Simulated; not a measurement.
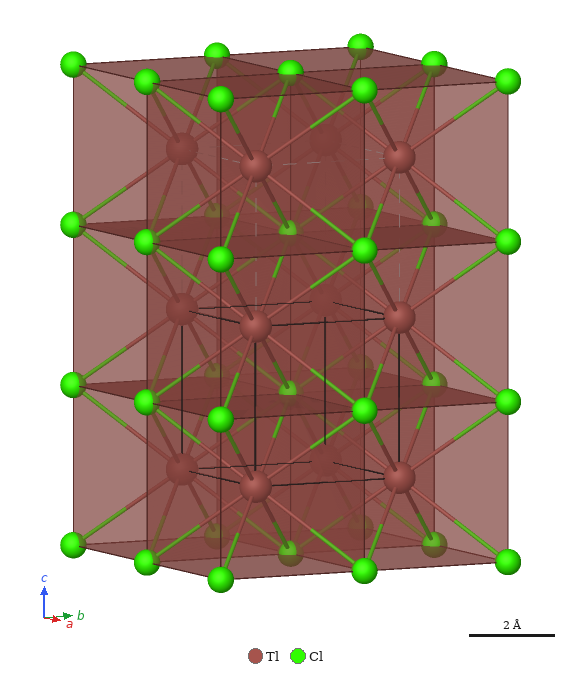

We look at a polyhedral model of the crystal from a general direction. The drawing covers 1×1×2 cells, and the solid lines enclose one conventional unit cell. A few atoms beyond the faces are included. Cell: a = 3.834 Å, b = 3.834 Å, c = 3.834 Å, α = 90.00°, β = 90.00°, γ = 90.00°.

- Formula: TlCl.
- The lattice is primitive cubic and the space group Pm-3m (No. 221).
- Its structure type: caesium chloride (CsCl, B2) type.
- Cell content: 1 Tl, 1 Cl, that is 1 formula unit.
- The polyhedra are TlCl8 cubes; they share corners, edges and faces.
- Each Tl atom is coordinated by eight Cl in a cubic arrangement at about 3.3 Å. The coordination shell of Cl holds eight Tl in a cubic arrangement at about 3.3 Å.
- The bonds build a three-dimensional framework.

Provenance: a structure as deposited in the Crystallography Open Database. Earlier steps of the study may have refined or changed the cell and positions. It was run through an electronic-structure code as a DFT input.

Run time: the LDA single point behind this (2 atoms in its input) took 1.3 s (wall time) on one thread (processor not recorded). Launch command: `dft run input.yaml --threads 1 --pin off --max-ram 1228MiB --backend cpu --events-out ev --progress --plain --runs-dir out`. The program was a development build.
